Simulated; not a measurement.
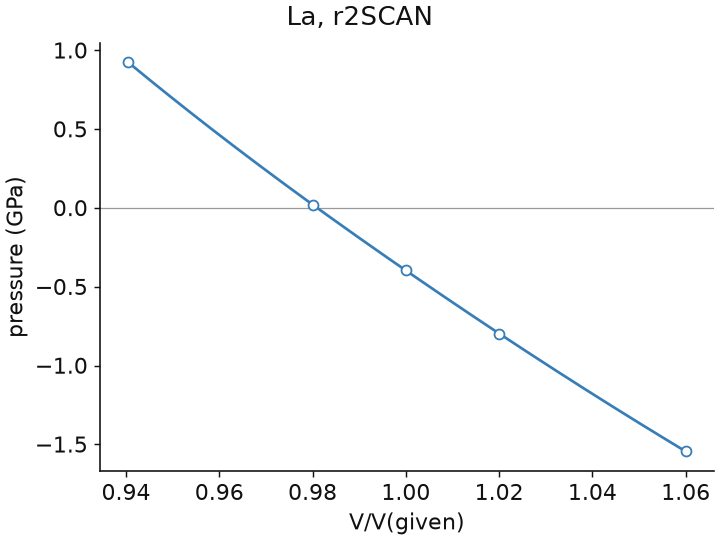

Method: periodic Kohn-Sham DFT of a crystal at fixed atoms, scaled to the stated factor times the given cell; pressure positive in compression. Level: r2SCAN.

method all-electron LAPW; relativity scalar; k mesh 13×13×13; occupations Fermi–Dirac; smearing width 0.08 eV; basis error target 0.25 (meV/atom); nucleus Gaussian.

Cell as given: a = 3.764 Å, b = 3.764 Å, c = 3.764 Å, α = 60.00°, β = 60.00°, γ = 60.00°; 1 atom.

Caption: Pressure against V/V(given) for La, space group Fm-3m (No. 225).

V(given) is 37.70 Å³/atom.

The pressure falls from 0.923 GPa at V/V(given) 0.941 to −1.545 GPa at 1.060, and changes sign near 0.981. The volume at zero pressure from a fit of the pressures is 37 Å³/atom. The bulk modulus from that fit is 21.2 GPa.

Keep in mind: no spin-orbit coupling on heavy atoms.

One of the inputs:
```
crystal:
  lattice:
    - [0.0, 2.6613330491, 2.6613330491]
    - [2.6613330491, 0.0, 2.6613330491]
    - [2.6613330491, 2.6613330491, 0.0]
  atoms:
    - { symbol: La, position: [0.0, 0.0, 0.0] }
kpoints:
  mp_grid: { grid: [13, 13, 13] }
  band_path:
    path:
      - [0.0, 0.0, 0.0]
      - [0.5, 0.0, 0.5]
      - [0.625, 0.25, 0.625]
      - [0.375, 0.375, 0.75]
      - [0.0, 0.0, 0.0]
      - [0.5, 0.5, 0.5]
      - [0.5, 0.25, 0.75]
      - [0.5, 0.0, 0.5]
    npoints: 8
scf:
  occupations: { method: fermi_dirac, width: 0.08 }
hamiltonian:
  xc: r2scan
  pseudopotentials: { kind: all_electron, lapw: { basis_error: 0.00025 } }
output:
  forces: true
  stress: true
  eigenvalues: true
  populations: true
  dos: { projected: true, de: 0.2, e_range: [-14, 8] }
```

Time and hardware: 5 timed runs behind this took 10 to 13 s of wall time each (median 11 s), on one thread (processor not recorded). The program was a development build.
